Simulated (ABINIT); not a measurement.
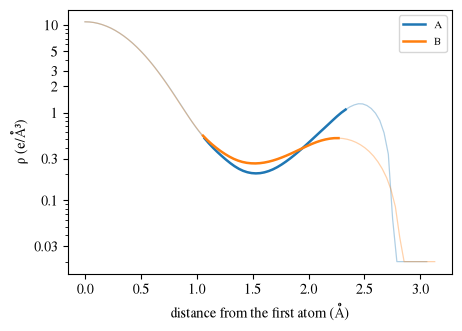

Bi2Te2S. Valence pseudo-density along straight lines between neighbouring atoms. Thin, pale parts lie inside the atomic spheres.

Space group R-3m; not relaxed (largest force 0.7 eV/Å).

Level of theory: ABINIT Kohn-Sham DFT of a periodic cell, PBE, JTH PAW PBE v2.0 (ABINIT).

The density is the valence pseudo-density of a PAW calculation; it isn't the true density close to the nuclei.

Q: Which curve belongs to which contact (Bi–S and Bi–Te)? The first atom named is at distance zero.

A: Curve A: Bi–S (3.06 Å): ρ at the midpoint is about 0.2 e/Å³. Curve B: Bi–Te (3.13 Å): ρ is about 0.27 e/Å³ halfway.

Run time: the PBE single point behind this (5 atoms in its input) took 13 min (wall time) on one thread of AMD EPYC 9R45 (Zen 5). The command was `abinit run.abi > log 2>&1`. The host was shared, so the time is rough.
